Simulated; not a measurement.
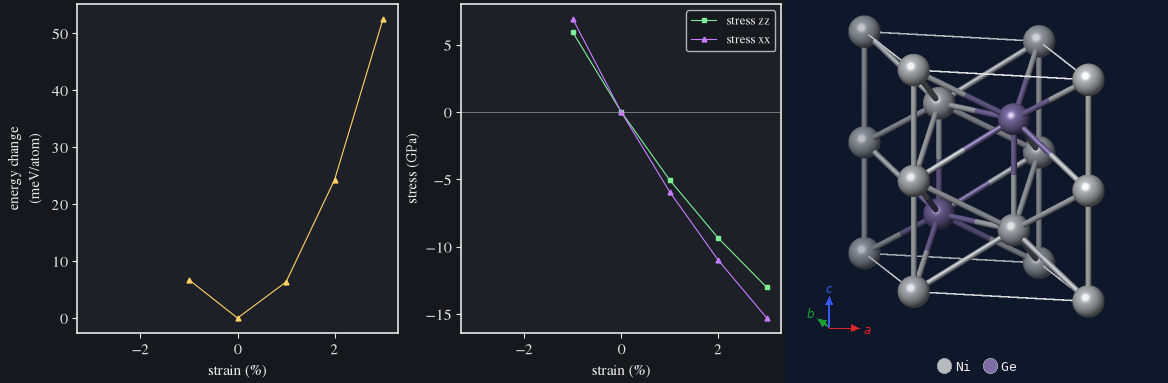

The plot gives the computed energy change, stress zz and stress xx against strain for Ni₂Ge, space group P6_3/mmc (No. 194). The cell is drawn beside the plot.

Starting cell:
```xyz
6
Lattice="3.9720 0.0000 0.0000 -1.9860 3.4398 0.0000 0.0000 0.0000 5.0141" Properties=species:S:1:pos:R:3 pbc="T T T"
Ni    1.9860    1.1466    1.2535
Ni    0.0000    2.2932    3.7605
Ni    0.0000    0.0000    0.0000
Ni    0.0000    0.0000    2.5070
Ge    1.9860    1.1466    3.7605
Ge    0.0000    2.2932    1.2535
```

Calculation: energy, stress and cell of a relaxed crystal along a series of strains, atoms and what the cell freedom names relaxed within the symmetry; stress is positive in compression; plane waves with PAW datasets, Γ-centred k mesh; energies extrapolated to zero smearing. Level: PBEsol, no spin polarisation.

wave cutoff 420 eV; k mesh 12×12×8; occupations Gaussian; smearing width 0.1 eV; strain kind isotropic; cell freedom cell held, all vectors scaled.

The stress yy equals the stress xx.

The points at strain −3 % and −2 % are left out of the plot. What values does the calculation give there?

```json
{"strain (%)": "-3", "energy change (meV/atom)": "65.72", "stress zz (GPa)": "20.80", "stress xx (GPa)": "24.29"}
{"strain (%)": "-2", "energy change (meV/atom)": "28.05", "stress zz (GPa)": "12.82", "stress xx (GPa)": "14.97"}
```

Note: no spin polarisation, a magnetic state may lie lower.

Time and hardware: 7 timed runs behind this (PBEsol single point; inputs of 6 atoms) needed 19 to 34 s of wall time each (median 20 s), on one thread of Arm Neoverse V2. Launch command: `dft run input.yaml --threads 1 --pin off --max-ram 2560MiB --backend cpu --events-out ev --progress --plain --runs-dir out`. The hosts were shared, and the program was a development build.
